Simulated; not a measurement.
GaAs: geometry relaxation (part 1 of 2)

- system: GaAs (slab, 6 atoms in the cell)
- method: DFT PBEsol, scalar-relativistic, plane waves, PAW, no spin polarisation

The structure derives from an entry of the Crystallography Open Database. The input holds or restrains some coordinates. It belongs to a series of runs on one base structure; here: clean slab, lower half held.

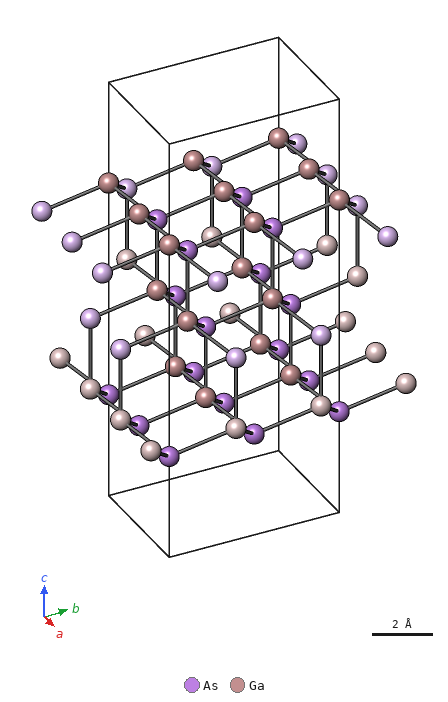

Fig. 1: The starting structure (ball-and-stick view of the 2 × 2 repeat of the cell, with the vacuum cut short, seen slightly off an axis; neighbours outside the cell are drawn fainter). An atom can appear more than once, as a periodic image.

Input:
```yaml
crystal:
  lattice:
    - [4.0010046519, 0.0, 0.0]
    - [-2.000502326, 3.4649716692, 0.0]
    - [0.0, 0.0, 24.3503148918]
  atoms:
    - { symbol: As, position: [0.0, 0.0, 0.3490714612] }
    - { symbol: Ga, position: [0.3333333333, 0.6666666667, 0.3826111365] }
    - { symbol: As, position: [0.3333333333, 0.6666666667, 0.4832301624] }
    - { symbol: Ga, position: [0.6666666667, 0.3333333333, 0.5167698376] }
    - { symbol: As, position: [0.6666666667, 0.3333333333, 0.6173888635] }
    - { symbol: Ga, position: [0.0, 0.0, 0.6509285388] }
basis:
  ecutwfc: 420
kpoints:
  mp_grid: { grid: [9, 9, 1] }
hamiltonian:
  xc: pbesol
scf:
  occupations: { method: gaussian, width: 0.05 }
output:
  forces: true
  eigenvalues: true
  write_density: true
  write_potential: true
  elf: true
  volumetric_format: npy
relax:
  adjacent_minimum: "off"
  f_tol: 0.03
  max_steps: 70
  constraints: [{ sites: [0, 1, 2] }]
efield:
  axis: 3
  dipole_correction: true
  ramp_width: 0.04
```

Machine: 4 threads of Arm Neoverse V2, 24 GiB of memory available, shared host.

Command:
```bash
dft run input.yaml --threads 4 --pin off --max-ram 10240MiB --backend cpu --events-out ev --progress --plain --runs-dir out
```

Output:
```
Engine: dft, aarch64-unknown-linux-gnu
Pseudopotentials: kind: paw
Pseudopotential: As, paw, valence charge 15, recommended cutoff 420 eV (normal), As.paw
Pseudopotential: Ga, paw, valence charge 13, recommended cutoff 420 eV (normal), Ga.paw
Functional definition: PBEsol
  exchange = pbesol_x
  correlation = pbesol_c
Crystal: 6 atoms, lattice volume = 337.577 Å³
Basis set: ecut = 420 eV, 6633 PW (Γ), exchange–correlation on 54×54×360 points (8 copies of the dense FFT grid, shifted against one another)
Bands: 51, of which v1, the nominal top of the filled ones, is band 42 counted from 1 (41 counted from 0)
Symmetry: 6 space group operations
Space group: P3m1 (ITA 156), of the structure as read, at distance tolerance 7.0e-5 Å
k-points: 12 of 81 (time reversal used)
Non-local potential: As, projectors of the file, l = 0: 2, l = 1: 2, l = 2: 3, l = 3: 1
Non-local potential: Ga, projectors of the file, l = 0: 2, l = 1: 2, l = 2: 3, l = 3: 1
PAW form: soft (Blöchl's): semilocal exchange-correlation on the pseudo side does not see the compensation charge
PAW frozen core: As, regenerated for the run's functional, and the local potential with it (the file was generated under x = pbe(κ = 0.804, μ = 0.2195149727645171), c = pbe(β = 0.06672455060314922))
PAW frozen core: Ga, regenerated for the run's functional, and the local potential with it (the file was generated under x = pbe(κ = 0.804, μ = 0.2195149727645171), c = pbe(β = 0.06672455060314922))
PAW one-centre angular grid: As, 590 points (default); XC on 64 Gauss nodes
PAW one-centre angular grid: Ga, 590 points (default); XC on 64 Gauss nodes
Initial density: superposition of atomic densities (neutral atoms: chi_scale 0, normalization atom), corrected by the library's trained network
Initial wavefunctions: pseudopotential atomic-orbital guess
Functional: x = pbesol(κ = 0.804, μ = 0.12345679012345678), c = pbesol(β = 0.046)
SCF iter   1: F=—  HF=-25668.584718 eV  |F-HF|=—  |Δ(HF+E_count)|=         —  Δρ=3.77e-3  dr2=1.10e0  ethr=1.77e-3  p=0.142 e·Å  D=7.59e-2 V/Å  ΔV_dip=-1.85 eV  dr2_dipole=5.25e-1  V_vac-E_F(+/−)=3.61/5.46 eV  ⟨swp⟩=6.7  Hψ=2302  notcnv=0  defer=11
efield: sawtooth ramp at fractional position 0.9800 (placed from the atoms, in the widest stretch of the axis that holds none; the zero of the levels goes with the place), width 0.0400; the density the first Hamiltonian is built on has a dipole p = 0.142 e·Å; the dipole correction subtracts the counter field D = 7.59e-2 V/Å, which shifts the + side's vacuum level by -1.85 eV against the − side's; the planar-averaged density in the ramp window peaks in size at 2.6e-5 e/Å³
preconditioner: auto → LDOS  [insulator: Δε(μ)=0.198 eV  Ē_g=14.049 eV  σ=0.050 eV  W_gap=0.76  n_scr=70 (ndim 8)  ℏωp=14.9 eV  f_vac=0.568  D(μ)=1.97/eV (n_scr^D=6)  ε∞_Penn≈2.1  β→1.0]
SCF iter   2: F=—  HF=-25668.580996 eV  |F-HF|=—  |Δ(HF+E_count)|=   3.72e-3  Δρ=5.32e-3  dr2=2.28e0  ethr=1.31e-3  p=0.189 e·Å  D=1.01e-1 V/Å  ΔV_dip=-2.46 eV  dr2_dipole=1.29e0  V_vac-E_F(+/−)=3.49/5.95 eV  ⟨swp⟩=2.5  Hψ=779  notcnv=0  defer=42
SCF iter   3: F=—  HF=-25668.535390 eV  |F-HF|=—  |Δ(HF+E_count)|=   4.56e-2  Δρ=7.59e-4  dr2=5.60e-3  ethr=1.31e-3  p=0.159 e·Å  D=8.50e-2 V/Å  ΔV_dip=-2.07 eV  dr2_dipole=8.66e-5  V_vac-E_F(+/−)=3.58/5.65 eV  ⟨swp⟩=2.0  Hψ=622  notcnv=0  defer=42
SCF iter   4: F=—  HF=-25668.535280 eV  |F-HF|=—  |Δ(HF+E_count)|=   1.10e-4  Δρ=5.54e-4  dr2=1.33e-2  ethr=6.67e-6  p=0.159 e·Å  D=8.50e-2 V/Å  ΔV_dip=-2.07 eV  dr2_dipole=7.45e-3  V_vac-E_F(+/−)=3.59/5.66 eV  ⟨swp⟩=2.2  Hψ=842  notcnv=0  defer=42
SCF iter   5: F=—  HF=-25668.535013 eV  |F-HF|=—  |Δ(HF+E_count)|=   2.67e-4  Δρ=3.04e-4  dr2=2.25e-3  ethr=6.67e-6  p=0.157 e·Å  D=8.43e-2 V/Å  ΔV_dip=-2.05 eV  dr2_dipole=1.21e-3  V_vac-E_F(+/−)=3.60/5.66 eV  ⟨swp⟩=1.2  Hψ=574  notcnv=0  defer=42
SCF iter   6: F=—  HF=-25668.534928 eV  |F-HF|=—  |Δ(HF+E_count)|=   8.48e-5  Δρ=1.77e-4  dr2=4.84e-4  ethr=2.67e-6  p=0.156 e·Å  D=8.37e-2 V/Å  ΔV_dip=-2.04 eV  dr2_dipole=2.16e-4  V_vac-E_F(+/−)=3.61/5.65 eV  ⟨swp⟩=2.0  Hψ=630  notcnv=0  defer=42
SCF iter   7: F=—  HF=-25668.534891 eV  |F-HF|=—  |Δ(HF+E_count)|=   3.77e-5  Δρ=7.90e-5  dr2=8.95e-5  ethr=5.76e-7  p=0.156 e·Å  D=8.34e-2 V/Å  ΔV_dip=-2.03 eV  dr2_dipole=1.30e-5  V_vac-E_F(+/−)=3.62/5.65 eV  ⟨swp⟩=2.0  Hψ=701  notcnv=0  defer=42
SCF iter   8: F=-25668.534871 eV  HF=-25668.534881 eV  |F-HF|=1.01e-5  |Δ(HF+E_count)|=   1.00e-5  Δρ=3.61e-5  dr2=1.43e-5  ethr=2.68e-8  p=0.155 e·Å  D=8.32e-2 V/Å  ΔV_dip=-2.03 eV  dr2_dipole=1.40e-9  V_vac-E_F(+/−)=3.62/5.65 eV  ⟨swp⟩=21.8  Hψ=6531  notcnv=0
SCF 1 converged in 8 iterations: F = -25668.534871 eV  dr2 = 1.43e-5
  greatest PAW one-centre occupation: 0.999 electrons in one spin orbital (limit 2), on the As atom at site 0 (counted from 0), in its partial waves of l = 2
relax step   1: F+E_penalty+E_count = -25668.53487061 eV  Δ(F+E_penalty+E_count) = +0.000e0 eV  max|allowed force component| = 8.081e-1 eV/Å  Δτ_max = 0.0000 Å  (8 SCF iters, dr2 threshold 2.25e-5 eV, accepted)
Initial density: handed on by an earlier stage of this run
Initial wavefunctions: those handed on with the density
iter 1 solved again at ethr=6.25e-4 eV; its pass at ethr=3.10e-3 eV (dr2=5.25e-1 eV) is discarded
SCF iter   1: F=—  HF=-25668.587381 eV  |F-HF|=—  |Δ(HF+E_count)|=         —  Δρ=2.44e-3  dr2=5.02e-1  ethr=6.25e-4  p=0.155 e·Å  D=8.32e-2 V/Å  ΔV_dip=-2.03 eV  dr2_dipole=2.63e-1  V_vac-E_F(+/−)=3.54/5.57 eV  ⟨swp⟩=1.1  Hψ=1644  notcnv=0  defer=46
efield: sawtooth ramp at fractional position 0.9800 (handed on by an earlier solve), width 0.0400; the density the first Hamiltonian is built on has a dipole p = 0.155 e·Å; the dipole correction subtracts the counter field D = 8.32e-2 V/Å, which shifts the + side's vacuum level by -2.03 eV against the − side's; the planar-averaged density in the ramp window peaks in size at 7.9e-6 e/Å³
preconditioner: auto → LDOS  [insulator: Δε(μ)=0.105 eV  Ē_g=14.087 eV  σ=0.050 eV  W_gap=0.69  n_scr=70 (ndim 8)  ℏωp=14.9 eV  f_vac=0.569  D(μ)=1.97/eV (n_scr^D=6)  ε∞_Penn≈2.1  β→1.0]
SCF iter   2: F=—  HF=-25668.646112 eV  |F-HF|=—  |Δ(HF+E_count)|=   5.87e-2  Δρ=6.18e-3  dr2=3.59e0  ethr=5.98e-4  p=0.195 e·Å  D=1.05e-1 V/Å  ΔV_dip=-2.55 eV  dr2_dipole=2.00e0  V_vac-E_F(+/−)=3.40/5.94 eV  ⟨swp⟩=3.2  Hψ=674  notcnv=0  defer=46  recentre
SCF iter   3: F=—  HF=-25668.577372 eV  |F-HF|=—  |Δ(HF+E_count)|=   6.87e-2  Δρ=1.30e-3  dr2=1.39e-1  ethr=5.98e-4  p=0.160 e·Å  D=8.60e-2 V/Å  ΔV_dip=-2.09 eV  dr2_dipole=7.21e-2  V_vac-E_F(+/−)=3.53/5.62 eV  ⟨swp⟩=2.2  Hψ=749  notcnv=0  defer=46
SCF iter   4: F=—  HF=-25668.575590 eV  |F-HF|=—  |Δ(HF+E_count)|=   1.78e-3  Δρ=7.68e-4  dr2=4.94e-2  ethr=1.65e-4  p=0.166 e·Å  D=8.88e-2 V/Å  ΔV_dip=-2.16 eV  dr2_dipole=2.58e-2  V_vac-E_F(+/−)=3.51/5.67 eV  ⟨swp⟩=1.3  Hψ=571  notcnv=0  defer=46
SCF iter   5: F=—  HF=-25668.575105 eV  |F-HF|=—  |Δ(HF+E_count)|=   4.85e-4  Δρ=5.34e-4  dr2=4.73e-3  ethr=5.88e-5  p=0.165 e·Å  D=8.86e-2 V/Å  ΔV_dip=-2.16 eV  dr2_dipole=1.47e-3  V_vac-E_F(+/−)=3.54/5.69 eV  ⟨swp⟩=1.2  Hψ=568  notcnv=0  defer=46
SCF iter   6: F=—  HF=-25668.574919 eV  |F-HF|=—  |Δ(HF+E_count)|=   1.86e-4  Δρ=3.40e-4  dr2=4.16e-3  ethr=5.63e-6  p=0.165 e·Å  D=8.82e-2 V/Å  ΔV_dip=-2.15 eV  dr2_dipole=1.68e-3  V_vac-E_F(+/−)=3.54/5.69 eV  ⟨swp⟩=1.0  Hψ=607  notcnv=0  defer=46
SCF iter   7: F=—  HF=-25668.574784 eV  |F-HF|=—  |Δ(HF+E_count)|=   1.34e-4  Δρ=1.22e-4  dr2=2.57e-4  ethr=4.95e-6  p=0.164 e·Å  D=8.80e-2 V/Å  ΔV_dip=-2.14 eV  dr2_dipole=6.73e-5  V_vac-E_F(+/−)=3.54/5.68 eV  ⟨swp⟩=1.0  Hψ=566  notcnv=0  defer=46
SCF iter   8: F=—  HF=-25668.574767 eV  |F-HF|=—  |Δ(HF+E_count)|=   1.70e-5  Δρ=6.18e-5  dr2=3.35e-4  ethr=3.06e-7  p=0.164 e·Å  D=8.79e-2 V/Å  ΔV_dip=-2.14 eV  dr2_dipole=1.92e-4  V_vac-E_F(+/−)=3.54/5.68 eV  ⟨swp⟩=2.0  Hψ=687  notcnv=0  defer=46
SCF iter   9: F=-25668.574727 eV  HF=-25668.574762 eV  |F-HF|=3.59e-5  |Δ(HF+E_count)|=   4.93e-6  Δρ=1.83e-5  dr2=2.30e-5  ethr=4.86e-8  p=0.164 e·Å  D=8.77e-2 V/Å  ΔV_dip=-2.14 eV  dr2_dipole=1.38e-5  V_vac-E_F(+/−)=3.54/5.67 eV  ⟨swp⟩=18.9  Hψ=5567  notcnv=0
SCF 2 converged in 9 iterations: F = -25668.574727 eV  dr2 = 2.30e-5
relax step   2: F+E_penalty+E_count = -25668.57472653 eV  Δ(F+E_penalty+E_count) = -3.986e-2 eV  max|allowed force component| = 2.785e-1 eV/Å  Δτ_max = 0.0456 Å  (9 SCF iters, dr2 threshold 4.08e-5 eV, accepted)
iter 1 solved again at ethr=6.72e-5 eV; its pass at ethr=3.10e-3 eV (dr2=5.64e-2 eV) is discarded
SCF iter   1: F=—  HF=-25668.583467 eV  |F-HF|=—  |Δ(HF+E_count)|=         —  Δρ=1.22e-3  dr2=5.04e-2  ethr=6.72e-5  p=0.164 e·Å  D=8.77e-2 V/Å  ΔV_dip=-2.14 eV  dr2_dipole=2.23e-2  V_vac-E_F(+/−)=3.52/5.66 eV  ⟨swp⟩=1.0  Hψ=1599  notcnv=0  defer=43
efield: sawtooth ramp at fractional position 0.9800 (handed on by an earlier solve), width 0.0400; the density the first Hamiltonian is built on has a dipole p = 0.164 e·Å; the dipole correction subtracts the counter field D = 8.77e-2 V/Å, which shifts the + side's vacuum level by -2.14 eV against the − side's; the planar-averaged density in the ramp window peaks in size at 8.7e-6 e/Å³
preconditioner: auto → LDOS  [metal: Δε(μ)=0.024 eV  Ē_g=14.072 eV  σ=0.050 eV  W_gap=0.26  n_scr=70 (ndim 8)  ℏωp=14.9 eV  f_vac=0.568  D(μ)=4.44/eV (n_scr^D=10)  β→1.0]
SCF iter   2: F=—  HF=-25668.582089 eV  |F-HF|=—  |Δ(HF+E_count)|=   1.38e-3  Δρ=4.01e-4  dr2=1.88e-3  ethr=5.99e-5  p=0.168 e·Å  D=9.03e-2 V/Å  ΔV_dip=-2.20 eV  dr2_dipole=8.40e-4  V_vac-E_F(+/−)=3.50/5.70 eV  ⟨swp⟩=1.9  Hψ=598  notcnv=0  defer=43
SCF iter   3: F=—  HF=-25668.582018 eV  |F-HF|=—  |Δ(HF+E_count)|=   7.14e-5  Δρ=1.63e-4  dr2=6.42e-4  ethr=2.24e-6  p=0.167 e·Å  D=8.93e-2 V/Å  ΔV_dip=-2.17 eV  dr2_dipole=1.32e-4  V_vac-E_F(+/−)=3.51/5.68 eV  ⟨swp⟩=2.0  Hψ=848  notcnv=0  defer=43
SCF iter   4: F=—  HF=-25668.581976 eV  |F-HF|=—  |Δ(HF+E_count)|=   4.18e-5  Δρ=7.91e-5  dr2=1.25e-4  ethr=7.65e-7  p=0.167 e·Å  D=8.93e-2 V/Å  ΔV_dip=-2.18 eV  dr2_dipole=2.37e-5  V_vac-E_F(+/−)=3.51/5.68 eV  ⟨swp⟩=2.1  Hψ=851  notcnv=0  defer=43
SCF iter   5: F=—  HF=-25668.581963 eV  |F-HF|=—  |Δ(HF+E_count)|=   1.28e-5  Δρ=5.27e-5  dr2=4.97e-5  ethr=1.48e-7  p=0.167 e·Å  D=8.93e-2 V/Å  ΔV_dip=-2.17 eV  dr2_dipole=1.12e-5  V_vac-E_F(+/−)=3.51/5.68 eV  ⟨swp⟩=2.0  Hψ=787  notcnv=0  defer=43
SCF iter   6: F=—  HF=-25668.581959 eV  |F-HF|=—  |Δ(HF+E_count)|=   4.03e-6  Δρ=3.40e-5  dr2=2.48e-5  ethr=5.92e-8  p=0.166 e·Å  D=8.91e-2 V/Å  ΔV_dip=-2.17 eV  dr2_dipole=9.38e-6  V_vac-E_F(+/−)=3.51/5.68 eV  ⟨swp⟩=2.0  Hψ=881  notcnv=0  defer=43
SCF iter   7: F=-25668.581955 eV  HF=-25668.581956 eV  |F-HF|=1.27e-6  |Δ(HF+E_count)|=   2.87e-6  Δρ=1.05e-5  dr2=1.59e-6  ethr=5.77e-9  p=0.166 e·Å  D=8.90e-2 V/Å  ΔV_dip=-2.17 eV  dr2_dipole=4.07e-7  V_vac-E_F(+/−)=3.51/5.68 eV  ⟨swp⟩=18.2  Hψ=5467  notcnv=0
SCF 3 converged in 7 iterations: F = -25668.581955 eV  dr2 = 1.59e-6
  Residual-converged pass: ⟨swp⟩=1.1  Hψ=661  notcnv=0  max |occ|·‖R‖ = 6.8e-9 eV (tolerance 1.0e-8 eV)  dr2=1.59e-6  dr2_onsite=8.58e-8  max |Δocc| = 1.1e-11
relax step   3: F+E_penalty+E_count = -25668.58195504 eV  Δ(F+E_penalty+E_count) = -7.229e-3 eV  max|allowed force component| = 3.304e-2 eV/Å  Δτ_max = 0.0435 Å  (7 SCF iters, dr2 threshold 4.85e-6 eV, accepted)
SCF iter   1: F=—  HF=-25668.582386 eV  |F-HF|=—  |Δ(HF+E_count)|=         —  Δρ=4.73e-4  dr2=1.65e-2  ethr=6.29e-5  p=0.166 e·Å  D=8.90e-2 V/Å  ΔV_dip=-2.17 eV  dr2_dipole=8.79e-3  V_vac-E_F(+/−)=3.50/5.67 eV  ⟨swp⟩=2.2  Hψ=995  notcnv=0  defer=43
efield: sawtooth ramp at fractional position 0.9800 (handed on by an earlier solve), width 0.0400; the density the first Hamiltonian is built on has a dipole p = 0.166 e·Å; the dipole correction subtracts the counter field D = 8.90e-2 V/Å, which shifts the + side's vacuum level by -2.17 eV against the − side's; the planar-averaged density in the ramp window peaks in size at 8.0e-6 e/Å³
preconditioner: auto → LDOS  [metal: Δε(μ)=0.013 eV  Ē_g=14.075 eV  σ=0.050 eV  W_gap=0.15  n_scr=70 (ndim 8)  ℏωp=14.9 eV  f_vac=0.568  D(μ)=4.81/eV (n_scr^D=12)  β→1.0]
SCF iter   2: F=—  HF=-25668.582143 eV  |F-HF|=—  |Δ(HF+E_count)|=   2.44e-4  Δρ=1.49e-4  dr2=1.36e-3  ethr=1.96e-5  p=0.168 e·Å  D=9.01e-2 V/Å  ΔV_dip=-2.19 eV  dr2_dipole=7.66e-4  V_vac-E_F(+/−)=3.50/5.69 eV  ⟨swp⟩=1.2  Hψ=714  notcnv=0  defer=39
SCF iter   3: F=—  HF=-25668.582123 eV  |F-HF|=—  |Δ(HF+E_count)|=   1.94e-5  Δρ=4.94e-5  dr2=9.14e-5  ethr=1.62e-6  p=0.167 e·Å  D=8.95e-2 V/Å  ΔV_dip=-2.18 eV  dr2_dipole=4.63e-5  V_vac-E_F(+/−)=3.50/5.68 eV  ⟨swp⟩=1.2  Hψ=576  notcnv=0  defer=39
SCF iter   4: F=—  HF=-25668.582127 eV  |F-HF|=—  |Δ(HF+E_count)|=   3.50e-6  Δρ=1.78e-5  dr2=4.00e-6  ethr=1.09e-7  p=0.167 e·Å  D=8.95e-2 V/Å  ΔV_dip=-2.18 eV  dr2_dipole=1.16e-6  V_vac-E_F(+/−)=3.50/5.68 eV  ⟨swp⟩=1.2  Hψ=582  notcnv=0  defer=39
SCF iter   5: F=—  HF=-25668.582127 eV  |F-HF|=—  |Δ(HF+E_count)|=   9.80e-9  Δρ=1.10e-5  dr2=1.51e-6  ethr=4.76e-9  p=0.167 e·Å  D=8.95e-2 V/Å  ΔV_dip=-2.18 eV  dr2_dipole=3.62e-7  V_vac-E_F(+/−)=3.50/5.68 eV  ⟨swp⟩=2.0  Hψ=880  notcnv=0  defer=39
SCF iter   6: F=—  HF=-25668.582127 eV  |F-HF|=—  |Δ(HF+E_count)|=   3.48e-8  Δρ=5.44e-6  dr2=3.84e-7  ethr=1.80e-9  p=0.167 e·Å  D=8.95e-2 V/Å  ΔV_dip=-2.18 eV  dr2_dipole=8.00e-8  V_vac-E_F(+/−)=3.50/5.68 eV  ⟨swp⟩=2.0  Hψ=652  notcnv=0  defer=39
SCF iter   7: F=—  HF=-25668.582127 eV  |F-HF|=—  |Δ(HF+E_count)|=   5.77e-9  Δρ=2.51e-6  dr2=1.18e-7  ethr=1.19e-10  p=0.167 e·Å  D=8.95e-2 V/Å  ΔV_dip=-2.18 eV  dr2_dipole=4.23e-8  V_vac-E_F(+/−)=3.50/5.68 eV  ⟨swp⟩=15.7  Hψ=4607  notcnv=0
SCF iter   8: F=-25668.582127 eV  HF=-25668.582127 eV  |F-HF|=2.90e-8  |Δ(HF+E_count)|=   9.57e-9  Δρ=1.19e-6  dr2=2.78e-8  ethr=1.19e-10  p=0.167 e·Å  D=8.95e-2 V/Å  ΔV_dip=-2.18 eV  dr2_dipole=1.12e-8  V_vac-E_F(+/−)=3.50/5.68 eV  ⟨swp⟩=10.0  Hψ=4115  notcnv=0
SCF 4 converged in 8 iterations: F = -25668.582127 eV  dr2 = 2.78e-8
relax step   4: F+E_penalty+E_count = -25668.58212676 eV  Δ(F+E_penalty+E_count) = -1.717e-4 eV  max|allowed force component| = 5.229e-3 eV/Å  Δτ_max = 0.0151 Å  (8 SCF iters, accepted)
```

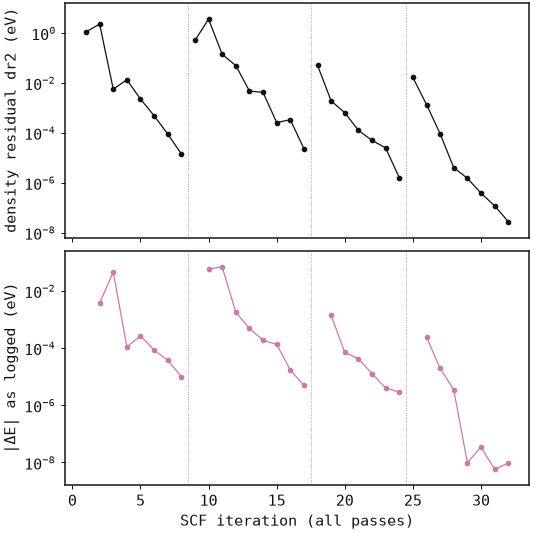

Fig. 2: Convergence of the self-consistent field: density residual dr2 and size of the energy change against the SCF iteration. The dotted lines part the SCF passes of the relaxation: geometry steps, rejected trials and re-solves on a re-selected basis. The passes take 8, 9, 7 and 8 iterations.
